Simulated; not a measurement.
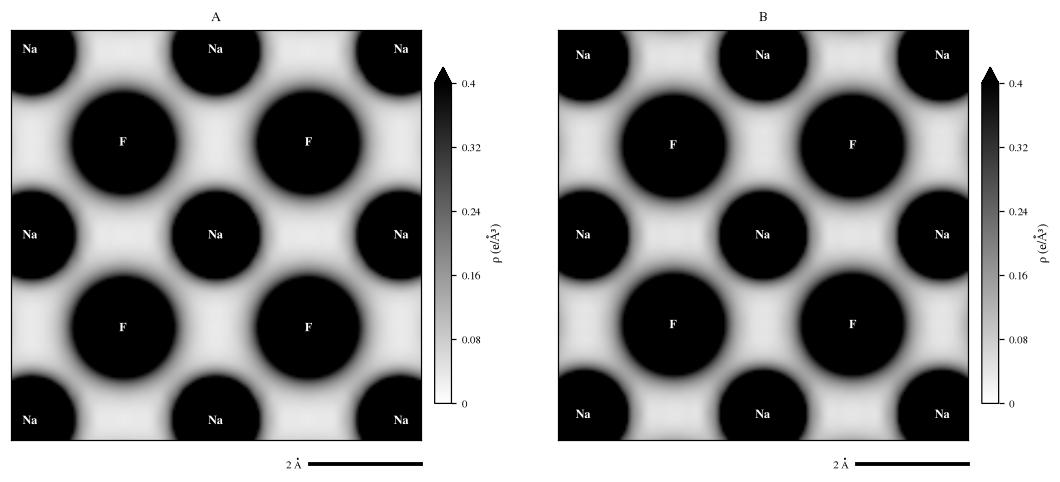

NaF. The valence charge density (pseudo) of two cells that differ in size, on the (101) plane of each (indices in the axes of the calculation cell), at one length scale and on one colour scale: A has 13.2 Å³ an atom and B 12.0.

The calculation used an electronic-structure code, Kohn-Sham DFT of a periodic cell, LDA, built-in PAW.

In a PAW calculation such maps are meaningful between the atoms, not at the nuclei.

The larger cell:

```yaml
crystal:
  lattice:
    - [0.00000, 2.36550, 2.36550]
    - [2.36550, 0.00000, 2.36550]
    - [2.36550, 2.36550, 0.00000]
  atoms:
    - { symbol: Na, position: [0.00000, 0.00000, 0.00000] }
    - { symbol: F, position: [0.50000, 0.50000, 0.50000] }
```

The smaller cell: a = 3.237 Å, b = 3.237 Å, c = 3.237 Å, α = 60.00°, β = 60.00°, γ = 60.00°.

**What changes from the larger cell to the smaller?**

From the larger cell to the smaller, the shortest Na–F contact goes from 2.37 to 2.29 Å, and the density at its midpoint from 0.14 to 0.16 e/Å³; the pressure goes from −6 to −2.7 GPa; the Kohn–Sham gap goes from 5.7 eV to 6.2 eV.

Of two timed runs behind this (LDA single point; inputs of 2 atoms), the shorter took 0.89 s of wall time and the longer 0.9 s, on one thread of Intel Xeon at 2.3 GHz. The hosts were shared with other jobs. The program was a development build.
